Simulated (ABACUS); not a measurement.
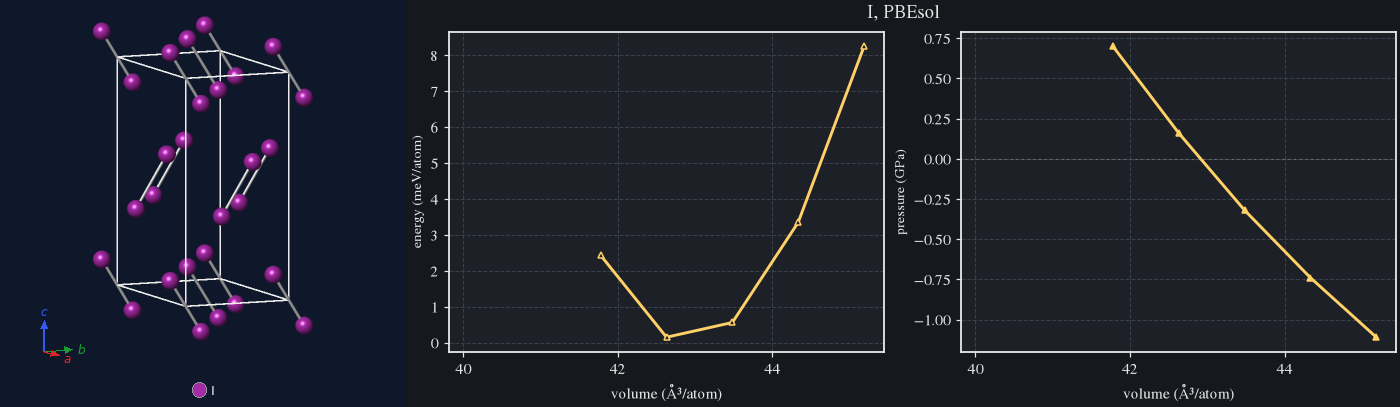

The figure shows the energy and pressure against volume for I, space group Cmce (No. 64). The conventional cell is drawn beside the plot.

The given structure:
```
I
1.0
     3.63503   -2.39502    0.00000
     3.63503    2.39502    0.00000
     0.00000    0.00000    9.79344
I
4
Direct
  0.64930 0.35070 0.38440
  0.14930 0.85070 0.11560
  0.35070 0.64930 0.61560
  0.85070 0.14930 0.88440
```

Calculation (ABACUS 3.10.1): DFT in plane waves or numerical atomic orbitals with pseudopotentials, no spin polarisation; energies at scaled volumes of the given cell, shape and fractions fixed, counted from the fit's minimum, third-order Birch-Murnaghan fit. Level: PBEsol.

| setting | value |
| --- | --- |
| k mesh | 7×7×3 |
| occupations | Fermi–Dirac |
| smearing width | 0.05 eV |
| potentials | PseudoDojo NC SR 0.4.1 PBEsol standard |
| wave cutoff | 966 eV |
| density cutoff | 3864 eV |
| program settings | basis pw |

The points at volume 40.07 Å³/atom and 40.93 Å³/atom are left out of the plot. What values does the calculation give there?

```
volume (Å³/atom)  energy (meV/atom)  pressure (GPa)
           40.07              16.51            1.99
           40.93               7.75            1.30
```

Note: the atomic fractions, and in a volume scan the shape, are frozen while scaling, which makes layered, chain and framework solids too stiff.

Time and hardware: 8 timed runs behind this (PBEsol equation of state; inputs of 4 atoms) took 22 s to 2.9 min of wall time each (median 25 s), on 4 MPI ranks of Intel Xeon 6975P-C (Granite Rapids). Launch command: `OMP_NUM_THREADS=1 mpirun -np 4 abacus > log`. The hosts were shared with other jobs, which can slow a run.
